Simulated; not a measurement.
Start from this file.

```cif
data_structure
_symmetry_space_group_name_H-M 'C 2/m'
_symmetry_Int_Tables_number 12
_cell_length_a 8.2953
_cell_length_b 4.6456
_cell_length_c 3.8787
_cell_angle_alpha 90.000
_cell_angle_beta 91.888
_cell_angle_gamma 90.000
_cell_volume 149.39
loop_
_atom_site_label
_atom_site_type_symbol
_atom_site_symmetry_multiplicity
_atom_site_Wyckoff_symbol
_atom_site_fract_x
_atom_site_fract_y
_atom_site_fract_z
_atom_site_occupancy
Te1 Te 4 i 0.17600 0.50000 0.67500 1
Te2 Te 2 a 0.00000 0.00000 0.00000 1
```

Before looking at a picture, describe the arrangement of atoms.

The element is tellurium. Its lattice is base-centred monoclinic, its space group C2/m (No. 12). The cell holds six atoms.

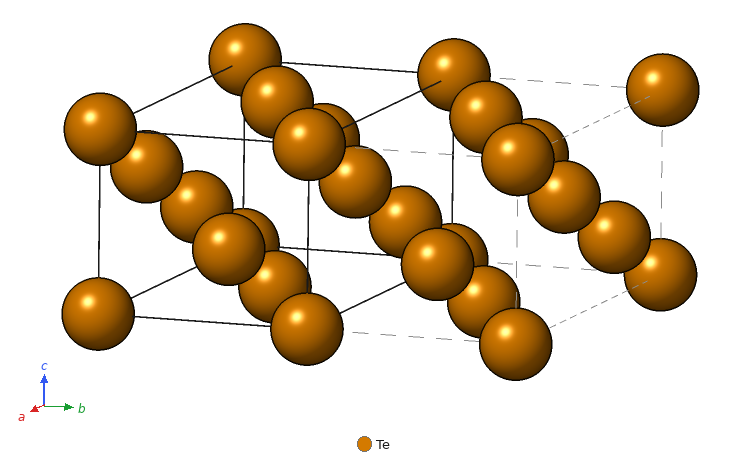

Shown here is a spheres-only view of the crystal, taken slightly off an axis. One conventional unit cell is drawn solid; the view covers 1×2×1 cells. Colours: tellurium orange.

The structure comes from a structure as deposited in the Crystallography Open Database. The cell was then strained or its atoms displaced on purpose. The program was used for an electronic-structure calculation on it.

At this level of theory the run's own cell isn't at rest (compressed, at 11 GPa), so its distances can differ from those at equilibrium, the more so the softer the solid.

Time and hardware: the run behind this (3 atoms in its input) took 1.9 min (wall time) on one thread of Arm Neoverse V1, with a peak memory of 0.73 GiB. Command: `dft run input.yaml --threads 1 --pin off --max-ram 6144MiB --backend cpu --events-out ev --progress --plain --runs-dir out`. The host was shared with other jobs. The program was a development build.
